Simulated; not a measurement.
Ti3AlC2: several calculations on one system

**1. Relaxation**

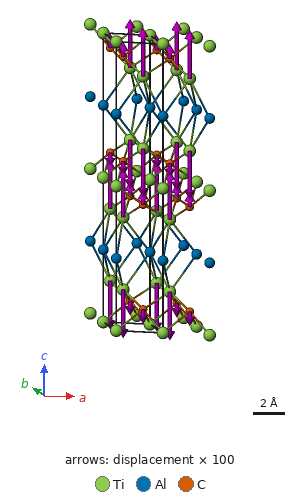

A relaxation of solid Ti3AlC2 (set up in P6_3/mmc). The starting structure is drawn; purple arrows show the displacements (the part carried along by the change of the cell is left out), magnified 100 times.

A ball-and-stick model of the cell of the calculation, repeated 2 × 2 × 1 with one cell outlined, seen slightly off an axis.

Case: volume × 1.10, shape and atoms relaxed.

These are results of DFT r2SCAN, scalar-relativistic, plane waves, PAW, not measurements. (plane-wave cutoff 500 eV; k-point mesh 12 × 12 × 2; occupations gaussian; smearing width 0.1 eV; no spin polarisation; cell relaxed at fixed volume; force threshold 0.01 eV/Å; at most 30 steps)

**Which element moves most?**

Titanium: up to 0.033 Å, against 0.010 Å for carbon.

**What happened in the run?**

Over 4 accepted moves (6 points after the start) the energy falls by 1.8 meV per atom. Largest force component: 0.35 eV/Å at the start, 0.00019 eV/Å at the end. The pressure goes from −13.90 to −12.77 GPa. The line search rejected the trial step at point 4 of the run, counted from 0. At 1 point the geometry stayed and the basis and grid were re-selected for the new cell (energy shift of less than 0.05 meV per atom at most each time). The largest moves relative to the cell, 0.033 Å, are those of Ti atoms. Largest moves by element: Ti 0.033 Å, C 0.010 Å. Al stays in place. The drawn cell changes at constant volume: a = b 3.162 → 3.157 Å (−0.2 %), c 19.308 → 19.375 Å (+0.3 %). Some distances before and after: Al–Ti 3.029 → 3.060 Å, Ti–Ti 3.023 → 3.002 Å, C–Ti 2.122 → 2.110 Å, C–Ti 2.257 → 2.252 Å. The space group stays P6_3/mmc (No. 194).

**2. Relaxation**

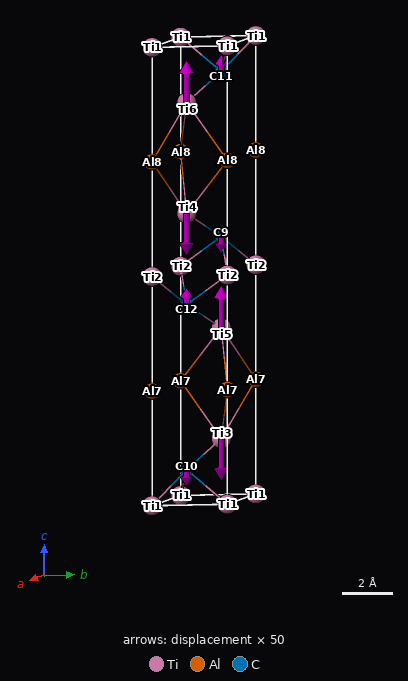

A relaxation of a crystal of Ti3AlC2 (set up in P6_3/mmc) (coarse preliminary run). The starting structure is drawn; purple arrows show the displacements (the part carried along by the change of the cell is left out), magnified 50 times.

Style: ball-and-stick. Shown: the cell of the calculation, slightly off an axis.

Method: DFT r2SCAN, scalar-relativistic, plane waves, PAW. Set-up: plane-wave cutoff 500 eV; k-point mesh 6 × 6 × 1; occupations gaussian; smearing width 0.1 eV; no spin polarisation; cell and atoms relaxed; force threshold 0.05 eV/Å; at most 80 steps.

> Which element moves most?

Titanium: up to 0.035 Å, against 0.014 Å for carbon.

> Describe the change and its energy.

The largest moves relative to the cell, 0.035 Å, are those of Ti3, Ti4, Ti5 and Ti6. Ti3 goes along −c. Largest moves by element: Ti 0.035 Å, C 0.014 Å. Al stays in place. The drawn cell changes as follows: a = b 3.072 → 3.071 Å (0.0 %), c 18.730 → 18.613 Å (−0.6 %); the volume changes by −0.7 %. Near-neighbour distances that change, for instance: Ti1–Ti3 2.997 → 2.956 Å, Ti3–Al7 2.878 → 2.894 Å, Ti3–C10 2.089 → 2.074 Å, Ti1–C10 2.207 → 2.193 Å. The space group stays P6_3/mmc (No. 194). Over 2 accepted moves (4 points after the start) the energy falls by 57.8 meV per cell of the calculation. The largest force component goes from 0.63 to 0.026 eV/Å. The pressure goes from −2.56 to 0.01 GPa. The line search rejected the trial step at point 1 of the run, counted from 0. The SCF was repeated once at an unchanged geometry on a basis and grid sized afresh for the cell, which shifted the energy by 0.5 meV per cell of the calculation at most.

**3. A change**

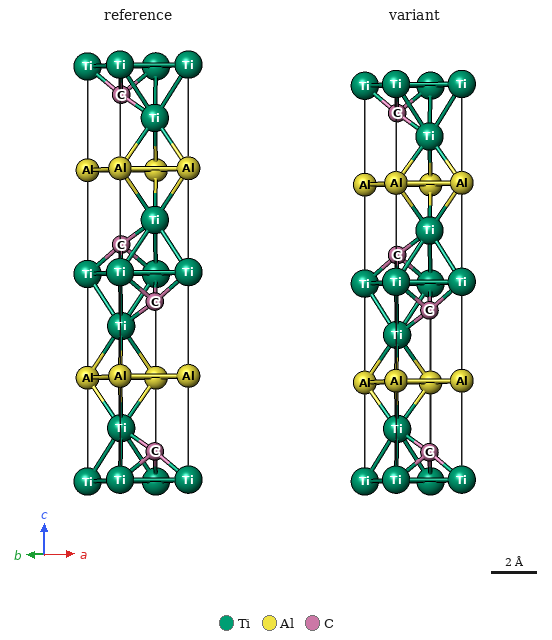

Left: crystalline Ti$_{3}$AlC$_{2}$ (set up in P6_3/mmc). Right: the same structure after one change, at the same scale. The picture is a ball-and-stick view of the cell of the calculation, seen from a free direction.

The calculation used an electronic-structure code, DFT r2SCAN, scalar-relativistic, plane waves, PAW. (plane-wave cutoff 500 eV; k-point mesh 12 × 12 × 2; occupations gaussian; smearing width 0.1 eV; no spin polarisation)

Question: Which change leads from the left to the right?

Answer: The volume is changed by −12.0 %. The cell's shape and the atoms are relaxed at that volume.

Question: And its effect?

Answer: The volume changes by −12.0 %, with a = b 3.069 → 2.949 Å (−3.9 %), c 18.632 → 17.762 Å (−4.7 %). The largest moves relative to the cell, 0.074 Å, are those of Ti atoms. By element the largest moves are Ti 0.074 Å, C 0.022 Å. Al stays in place. Some distances before and after: Al–Ti 2.895 → 2.711 Å, Al–Al 3.069 → 2.949 Å, Ti–Ti 3.069 → 2.949 Å, C–Ti 2.194 → 2.115 Å. The space group stays P6_3/mmc (No. 194). The energy rises by 119 meV per atom. The pressure goes from 0.0 to 28.1 GPa.

Wall-clock times with 12 atoms in the input: r2SCAN cell relaxation, 26 s on 2 threads of virtual AMD Turin (Zen 5); r2SCAN single point, 1.9 min on 2 threads of Intel Xeon at 2.5 GHz (Skylake/Cascade Lake); r2SCAN fixed-volume relaxation (2 runs), 4 to 4.4 min each on 2 threads of Intel Xeon at 2.5 GHz (Skylake/Cascade Lake). Launch command: `dft run input.yaml --threads 2 --pin off --max-ram 5120MiB --backend cpu --events-out ev --progress --plain --runs-dir out`. This isn't a like-for-like benchmark. The hosts were shared, and the program was a development build.
